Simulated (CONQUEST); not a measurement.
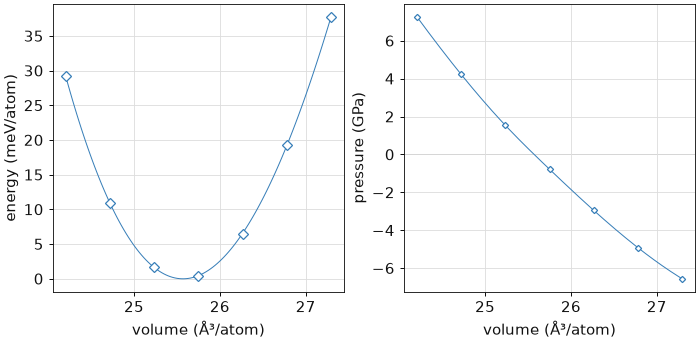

Figure. Energy and pressure against volume for Te₂W, space group Pmn2_1 (No. 31).

A third-order Birch–Murnaghan fit gives V0 = 25.57 Å³/atom, B0 = 117 GPa and B′ = 4.2. The energy is 29.20 meV/atom at volume 24.21 Å³/atom and 37.75 meV/atom at 27.30 Å³/atom; the lowest computed point is at volume 25.75 Å³/atom (0.45 meV/atom), and no other minimum shows. The pressure falls from 7.27 GPa at volume 24.21 Å³/atom to −6.56 GPa at 27.30 Å³/atom, and changes sign near 25.58 Å³/atom.

How it was computed, with CONQUEST 1.3: DFT in numerical atomic orbitals with pseudopotentials, no spin polarisation; energies at scaled volumes of the given cell, shape and fractions fixed, counted from the fit's minimum, third-order Birch-Murnaghan fit. Level: LDA.

```json
{"setting": "k mesh", "value": "4×3×1"}
{"setting": "occupations", "value": "Fermi–Dirac"}
{"setting": "smearing width", "value": "0.05 eV"}
{"setting": "potentials", "value": "PseudoDojo NC LDA"}
{"setting": "program settings", "value": "basis DZP, grid points 36,60,144"}
```

Cell as given: a = 3.496 Å, b = 6.282 Å, c = 14.070 Å, α = 90.00°, β = 90.00°, γ = 90.00°; 12 atoms.

Keep in mind: coarse k mesh; shape and atomic fractions are frozen while scaling, which makes layered, chain and framework solids too stiff.

Run time: the LDA equation of state behind this took 24 min of wall time on one thread of AMD EPYC 7R43 (Zen 3). The host was shared, so the time is rough.
